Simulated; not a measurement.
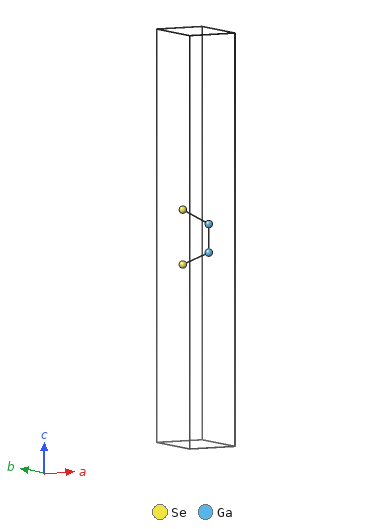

Figure: ball-and-stick view from the side at a slight tilt. The frame is the simulation cell; atoms at its boundary are shown with their periodic copies.

GaSe, a = 3.96 Å, b = 3.82 Å, c = 35.59 Å, α = 90.00°, β = 90.00°, γ = 121.22°.

Results below were computed with DFT PBE+D3(BJ), scalar-relativistic, plane waves, PAW; the settings were 420 eV cutoff, k-grid 12×12×1, Gaussian smearing of 0.02 eV, no spin polarisation.

What is the electronic character?

Answer. A semiconductor at this level, with a gap of 1.49 eV, indirect; the smallest direct gap is 1.61 eV.

The starting point was a structure based on an entry of the Materials Project, from which a slab or single sheet was cut. The cell was then strained or its atoms displaced on purpose. The atoms were relaxed in a fixed cell with DFT PBE+D3(BJ), scalar-relativistic, plane waves, PAW.

The PBE+D3(BJ) relaxation behind this (4 atoms in its input) took 6 min of wall time on 2 threads of Intel Xeon at 2.5 GHz (Skylake/Cascade Lake), with a peak memory of 0.99 GiB. The host was shared, so the time is rough. The program was a development build.
